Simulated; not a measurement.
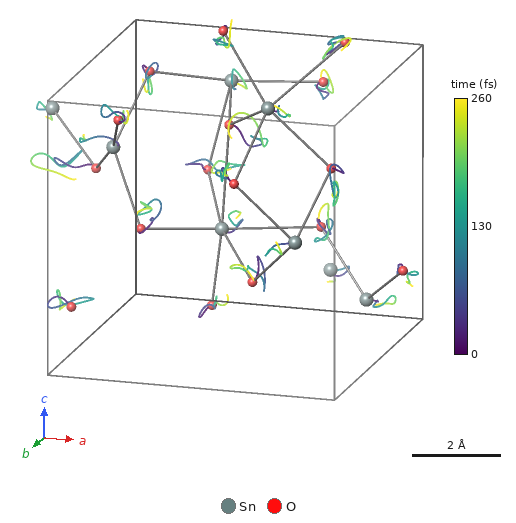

A Born-Oppenheimer molecular dynamics run of a 24-atom cell of SnO$_{2}$, 260 fs long. It starts from the last geometry of an earlier run, with fresh velocities. Lines trace each atom's path, coloured by time; spheres stand at the starting positions. Seen from a free direction in the simulation cell.

Level of theory: DFT PBE, scalar-relativistic, plane waves, PAW. Set-up: plane-wave cutoff 420 eV; k-point mesh 2 × 2 × 2; Fermi-Dirac smearing 0.3 eV; low-accuracy preset; volume 1.05 times that of the reference cell; Nosé-Hoover thermostat (NVT); set temperature 2100 K; time step 1 fs; thermostat time 50.0 fs.

Q: What do the traces tell about the motion?

A: In the second half of the run the atoms are, in the root-mean-square, this far from where they began (common drift taken out): O 0.57 Å, Sn 0.56 Å. Against the typical shortest distance between atoms in the first frame, about 1.9 Å these are large excursions, but over 260 fs one can't yet tell strong vibration from the start of diffusion. The conserved quantity stays between −0.42 and 0 meV per atom of its start. A straight-line fit has a slope that amounts to −0.11 meV per atom over 260 fs (under 0.1 % of the mean kinetic energy), its mean offset in the second half is 0.1 %, and the ripple about the line is 0.2 % of the kinetic energy's fluctuation. With a drift under 2 % and a ripple under 7 %, the integration is accurate.

Limits of the set-up: the program's low-accuracy preset was used.

PAW datasets: the set soft_1.

Run time: the PBE dynamics run behind this (24 atoms in its input) took 35 min of wall time on 2 threads of Arm Neoverse V1, with a peak memory of 1 GiB. Launch command: `dft run input.yaml --threads 2 --pin off --max-ram 5120MiB --backend cpu --events-out ev --progress --plain --runs-dir out`. The host was shared, so the time is rough. The program was a development build.
